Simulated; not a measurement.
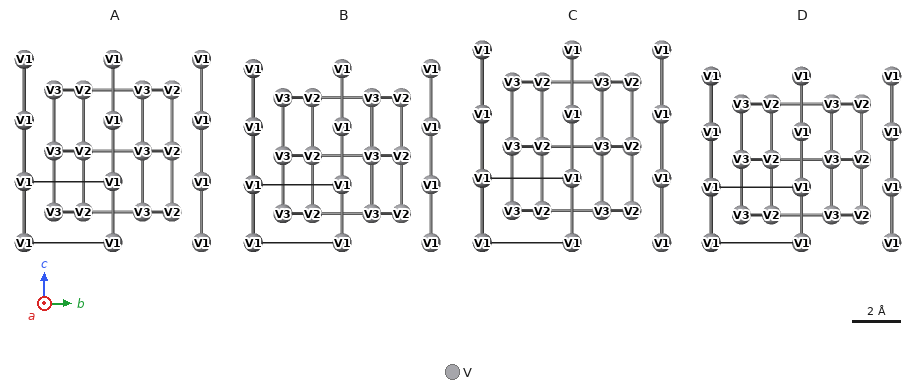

4 geometries from one relaxation of crystalline V (a generated structure, set up in P6/mmm) (coarse preliminary run), in shuffled order. The picture is a ball-and-stick view of the cell of the calculation, repeated 1 × 2 × 3 with one cell outlined, seen along the a axis.

Case: Ti → V on all its sites, cell and atoms relaxed.

These are results of an electronic-structure code, DFT PBEsol, scalar-relativistic, plane waves, PAW, not measurements. Set-up: plane-wave cutoff 420 eV; k-point mesh 6 × 6 × 8; occupations gaussian; smearing width 0.1 eV; collinear spin; cell and atoms relaxed; force threshold 0.05 eV/Å; at most 60 steps.

> Order the frames from highest to lowest energy.

C, A, B, D. They are steps 0, 1, 2, 6, at +263 meV per atom, +112 meV per atom, +27.0 meV per atom relative to the last. The atoms keep their places relative to the cell (all moves are under 0.005 Å). Cell: a = b 4.378 → 4.403 Å (+0.6 %), c 2.714 → 2.344 Å (−13.6 %). Volume −12.7 %. Among the contacts that change: V1–V1 2.714 → 2.344 Å, V1–V2 2.869 → 2.799 Å, V2–V3 2.528 → 2.542 Å. The space group stays P6/mmm (No. 191). After 5 accepted moves (6 points after the start) the energy has fallen by 263 meV per atom. All forces vanish by symmetry, so only the cell relaxes. Pressure: −18.25 GPa at the start and −0.01 GPa at the end. At 1 point the geometry stayed and the basis and grid were re-selected for the new cell (energy shift of 0.5 meV per atom at most each time). The program noted that the starting moments weren't kept. The run took 17 s on 1 thread of AMD EPYC 9R45 96-Core Processor (Zen 5) (shared host), peak memory 0.45 GiB.
